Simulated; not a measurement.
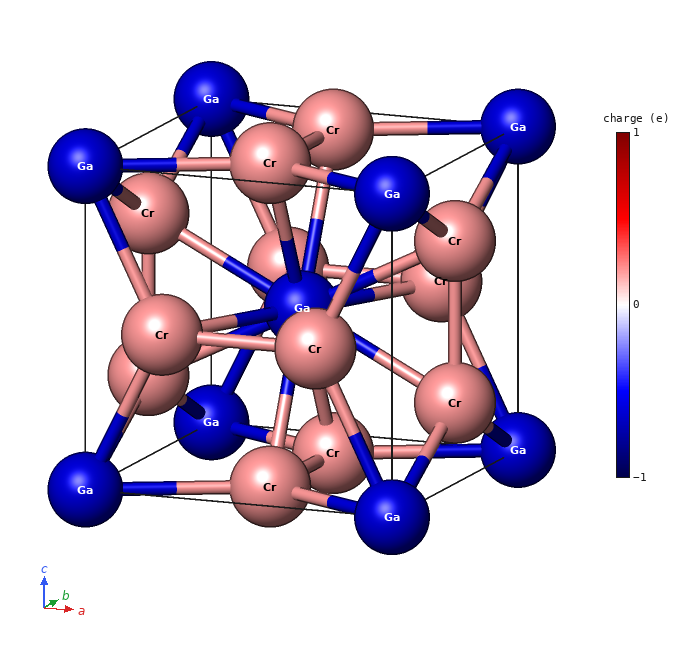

Drawn in the ball-and-stick manner and seen slightly off an axis. The simulation cell is drawn as a box. The atoms of this Cr3Ga cell are coloured by their Bader charge.

The calculation used an electronic-structure code, DFT, PAW plane waves, r2SCAN, with wavefunction cutoff 500 eV, the zone sampled with 7×7×7 points, Fermi-Dirac smearing of 0.1 eV, no spin polarisation (a spin-restricted run, not always the ground state). The pressure of the cell is -17 GPa.

Interpret the colouring.

Answer. Most positive: Cr; most negative: Ga. Charges: about Cr +0.2 e; Ga -0.6 e.

Where the cell comes from: a structure as deposited in the Crystallography Open Database, scaled to 102.6 % of the listed volume. No relaxation was applied. An electronic-structure calculation with the program was run on it.

At this level of theory the cell isn't at rest (stretched, at -17 GPa), so its distances can differ from those at equilibrium, the more so the softer the solid.

The run behind this (8 atoms in its input) took 63 s on one thread (processor not recorded). The program was a development build.
